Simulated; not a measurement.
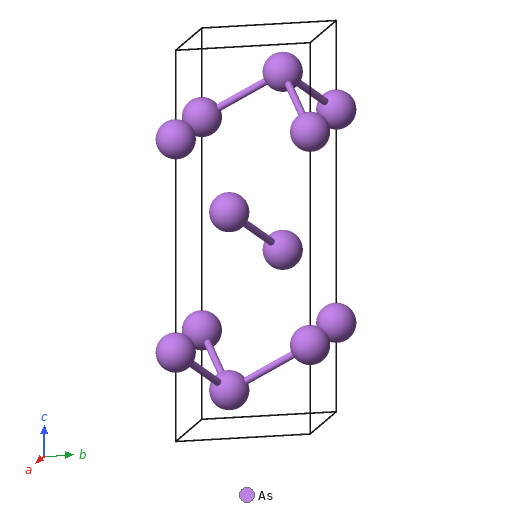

System: As, space group R-3m (No. 166). The picture shows the conventional cell.

The given structure:
```yaml
crystal:
  lattice:
    - [1.87970, 1.08530, 3.48580]
    - [-1.87970, 1.08530, 3.48580]
    - [0.00000, -2.17050, 3.48580]
  atoms:
    - { symbol: As, position: [0.22750, 0.22750, 0.22750] }
    - { symbol: As, position: [0.77250, 0.77250, 0.77250] }
```

One of the inputs:
```
crystal:
  lattice:
    - [1.8859945182, 1.0888794428, 3.4973507163]
    - [-1.8859945182, 1.0888794428, 3.4973507163]
    - [0.0, -2.1777588855, 3.4973507163]
  atoms:
    - { symbol: As, position: [0.22754, 0.22754, 0.22754] }
    - { symbol: As, position: [0.77246, 0.77246, 0.77246] }
kpoints:
  mp_grid: { grid: [13, 13, 13] }
  band_path:
    path:
      - [0.0, 0.0, 0.0]
      - [0.5, 0.5, 0.5]
      - [0.768709909, 0.231290091, 0.5]
      - [0.5, -0.231290091, 0.231290091]
      - [0.5, 0.0, 0.0]
      - [0.0, 0.0, 0.0]
      - [0.3656450455, -0.3656450455, 0.0]
      - [0.6343549545, 0.0, 0.3656450455]
      - [0.5, 0.0, 0.5]
    npoints: 5
scf:
  occupations: { method: fermi_dirac, width: 0.05 }
hamiltonian:
  xc: lda
  pseudopotentials: { kind: all_electron, lapw: { basis_error: 0.001 } }
output:
  forces: true
  stress: true
  eigenvalues: true
```

Command:
```bash
dft run input.yaml --threads 1 --pin off --max-ram 3072MiB --backend cpu --events-out ev --progress --plain --runs-dir out
```

How it was computed, with an electronic-structure code: periodic Kohn-Sham DFT of a crystal at fixed atoms, scaled to the stated factor times the given cell, energy less spherical unpolarised free atoms. Level: LDA.

method all-electron LAPW; relativity scalar; k mesh 13×13×13; occupations Fermi–Dirac; smearing width 0.05 eV; basis error target 1 (meV/atom); nucleus Gaussian.

V(given) is 21.33 Å³/atom.

Predict the energy less free atoms against V/V(given). The V/V(given) takes the values 0.94, 0.96, 0.98, 0.99, 1.01, 1.02, 1.04, 1.06.

A third-order Birch–Murnaghan fit gives V0 = 20.93 Å³/atom, B0 = 81.9 GPa and B′ = 4.3. The energy less free atoms is −5.3803 eV/atom at V/V(given) 0.94 and −5.3601 eV/atom at 1.06; the lowest computed point is at V/V(given) 0.98 (−5.3904 eV/atom).

```csv
V/V(given),energy less free atoms (eV/atom)
0.94,-5.3803
0.96,-5.3878
0.98,-5.3904
0.99,-5.3899
1.01,-5.3859
1.02,-5.3825
1.04,-5.3729
1.06,-5.3601
```

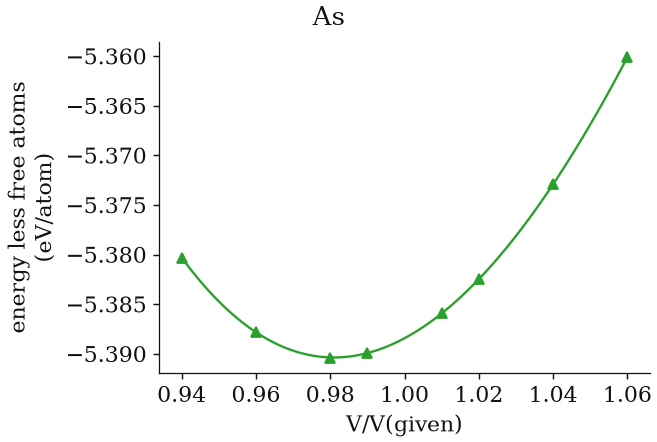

Keep in mind: shape and atomic fractions are frozen while scaling, which makes layered, chain and framework solids too stiff.

Time and hardware: 8 timed runs behind this (inputs of 2 atoms) took 57 to 68 s of wall time each (median 61 s), on one thread of Arm Neoverse V1. The hosts were shared with other jobs. The program was a development build.
